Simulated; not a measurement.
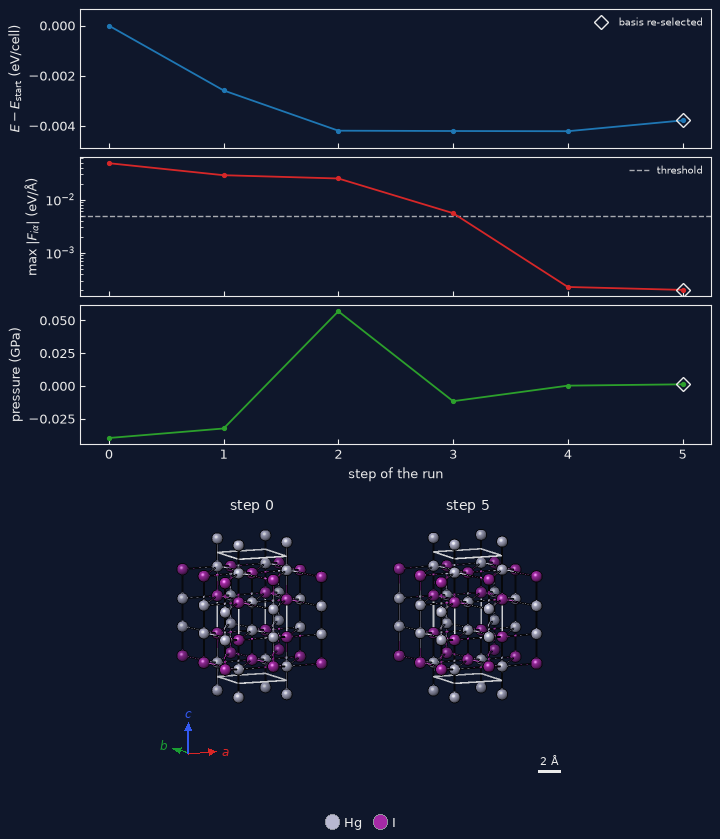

First and last geometry of a relaxation of a crystal of HgI (set up in I4/mmm), with the history of the run. Style: ball-and-stick. Shown: the conventional cell (2 times the calculation's cell), slightly off an axis. Lengths and directions refer to the drawn axes.

The calculation used DFT PBE+D3(BJ), scalar-relativistic, plane waves, PAW. Set-up: plane-wave cutoff 420 eV; k-point mesh 8 × 8 × 8; occupations gaussian; smearing width 0.02 eV; no spin polarisation; cell and atoms relaxed; force threshold 0.005 eV/Å; at most 80 steps.

> Read the history and describe the run.

It converged. The largest moves relative to the cell, 0.005 Å, are those of Hg and I atoms. Largest moves by element: I 0.005 Å, Hg 0.004 Å. The drawn cell changes as follows: a = b 4.922 → 4.865 Å (−1.1 %), c 11.723 → 11.780 Å (+0.5 %); the volume changes by −1.8 %. Near-neighbour distances that change, for instance: Hg–I 3.509 → 3.470 Å, Hg–I 2.769 → 2.791 Å, Hg–Hg 2.640 → 2.644 Å. The space group stays I4/mmm (No. 139). After 4 accepted moves (5 points after the start) the energy has fallen by 3.8 meV per cell of the calculation. Largest force component: 0.049 eV/Å at the start, 0.0002 eV/Å at the end. The pressure goes from −0.04 to 0.00 GPa. The SCF was repeated once at an unchanged geometry on a basis and grid sized afresh for the cell, which shifted the energy by 0.4 meV per cell of the calculation at most.

Run time: the PBE+D3(BJ) cell relaxation behind this (4 atoms in its input) needed 33 s on 4 threads of AMD EPYC 7R43 (Zen 3), with a peak memory of 0.76 GiB. The command was `dft run input.yaml --threads 4 --pin off --max-ram 9216MiB --backend cpu --events-out ev --progress --plain --runs-dir out`. The host was shared, and the program was a development build.
